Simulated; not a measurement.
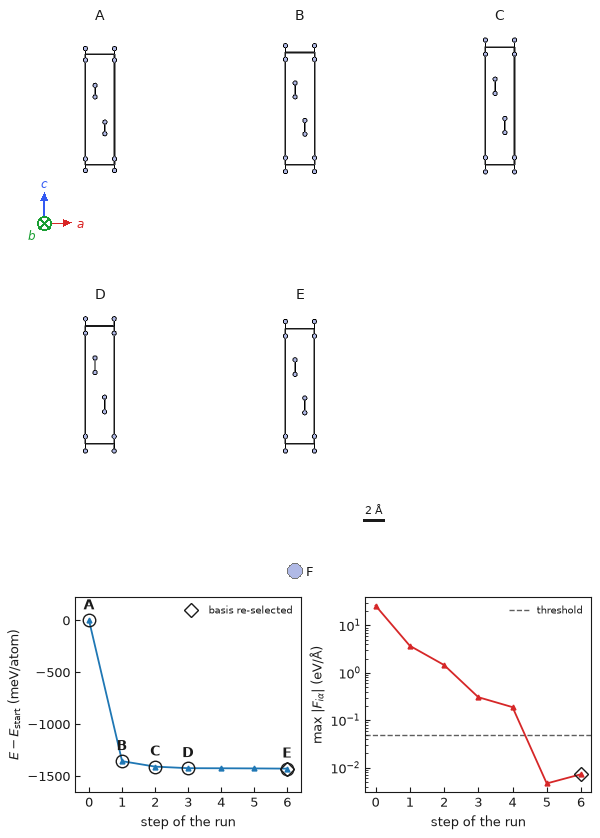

Frames of a relaxation of solid F (a generated structure, set up in R-3m) (coarse preliminary run), marked on the history of the run. A ball-and-stick model of the conventional cell (3 times the calculation's cell), seen along the b axis. Lengths and directions refer to the drawn axes.

Case: O → F on all its sites, cell and atoms relaxed.

Method: DFT PBE+D3(BJ), scalar-relativistic, plane waves, PAW. (plane-wave cutoff 420 eV; k-point mesh 9 × 9 × 9; occupations gaussian; smearing width 0.1 eV; no spin polarisation; cell and atoms relaxed; force threshold 0.05 eV/Å; at most 60 steps)

Describe the path.

Answer. The largest moves relative to the cell, 0.12 Å, are those of F atoms. The drawn cell changes as follows: a = b 3.252 → 3.243 Å (−0.3 %), c 10.697 → 11.135 Å (+4.1 %); the volume changes by +3.6 %. Some distances before and after: F–F 1.121 → 1.416 Å. The space group stays R-3m (No. 166). The energy falls by 1427 meV per atom in 5 accepted moves (6 points after the start). Largest force component: 26 eV/Å at the start, 0.0073 eV/Å at the end. The pressure goes from 48.06 to 0.14 GPa. The SCF was repeated once at an unchanged geometry on a basis and grid sized afresh for the cell, which shifted the energy by 2.1 meV per atom at most. Energy changes below include the shifts from bases selected anew. From step 0 to 1: F atoms move most (0.10 Å), volume +1.9 %, energy −1355 meV per atom. From step 1 to 2: volume +4.6 %, energy −52.5 meV per atom. From step 2 to 3: volume −2.3 %, energy −15.1 meV per atom. From step 3 to 6: F atoms move most (0.02 Å), volume −0.6 %, energy −4.2 meV per atom.

| step | E − E(0), meV/atom | largest force component, eV/Å | pressure, GPa | volume, Å³/atom | note |
| --- | --- | --- | --- | --- | --- |
| 0 | 0.00 | 26.0734 | 48.06 | 16.326 |  |
| 1 | -1355.03 | 3.7155 | 8.11 | 16.641 |  |
| 2 | -1407.54 | 1.4623 | 2.61 | 17.401 |  |
| 3 | -1422.62 | 0.3064 | 0.63 | 17.004 |  |
| 4 | -1423.47 | 0.1889 | 0.32 | 17.024 |  |
| 5 | -1424.77 | 0.0047 | -0.01 | 16.908 |  |
| 6 | -1426.83 | 0.0073 | 0.14 | 16.908 | same geometry, new basis |

Cost: a run of the PBE+D3(BJ) cell relaxation behind this (2 atoms in its input) took 22 s (wall time) on one thread of AMD EPYC 7R43 (Zen 3), with a peak memory of 0.37 GiB. Command: `dft run input.yaml --threads 1 --pin off --max-ram 2560MiB --backend cpu --events-out ev --progress --plain --runs-dir out`. The host was shared with other jobs. The program was a development build.
